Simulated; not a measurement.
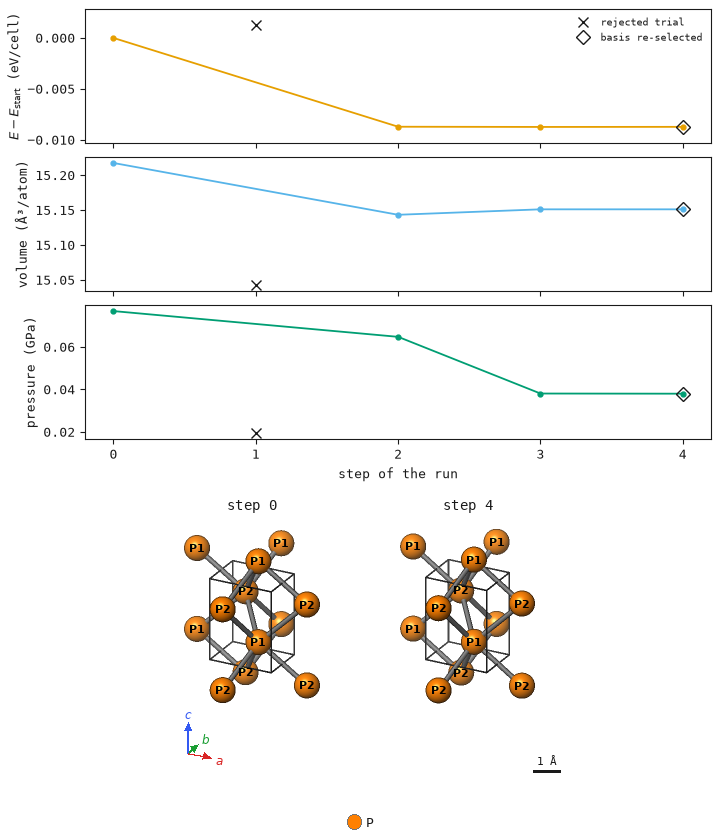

First and last geometry of a relaxation of solid P (a generated structure, set up in P6_3/mmc), with the history of the run. A ball-and-stick model of the cell of the calculation, seen slightly off an axis.

Computed with an electronic-structure code, DFT PBE, scalar-relativistic, plane waves, PAW; settings changed.

The input:
```yaml
crystal:
  lattice:
    - [3.3314942861, 0.0, 0.0]
    - [-1.665747143, 2.8851586844, 0.0]
    - [0.0, 0.0, 3.1664159569]
  atoms:
    - { symbol: P, position: [0.6666666667, 0.3333333333, 0.25] }
    - { symbol: P, position: [0.3333333333, 0.6666666667, 0.75] }
basis:
  ecutwfc: "500 eV"
kpoints:
  mp_grid: { grid: [12, 12, 14] }
hamiltonian:
  xc: pbe
scf:
  occupations: { method: gaussian, width: 0.1 }
  initial_density: { chi_scale: 0.1 }
output:
  forces: true
  eigenvalues: true
  stress: true
relax:
  adjacent_minimum: "off"
  f_tol: 0.01
  max_steps: 60
  cell: { stress_tol: 0.1 }
```

Launched with:
```bash
dft run input.yaml --threads 1 --pin off --max-ram 2560MiB --backend cpu --events-out ev --progress --plain --runs-dir out
```

**What do the curves and the structures tell?**

It converged. No atom moves by more than 0.005 Å relative to the cell. Cell: a = b 3.331 → 3.298 Å (−1.0 %), c 3.166 → 3.217 Å (+1.6 %). Volume −0.4 %. The space group stays P6_3/mmc (No. 194). After 2 accepted moves (4 points after the start) the energy has fallen by 8.7 meV per cell of the calculation. All forces vanish by symmetry, so only the cell relaxes. Pressure: 0.08 GPa at the start and 0.04 GPa at the end. The line search rejected the trial step at point 1 of the run, counted from 0. At 1 point the geometry stayed and the basis and grid were re-selected for the new cell (energy shift of less than 0.05 meV per cell of the calculation at most each time). The run took 23 s on 1 thread of AMD EPYC 7R43 64-Core Processor (Zen 3) (shared host), peak memory 0.38 GiB.
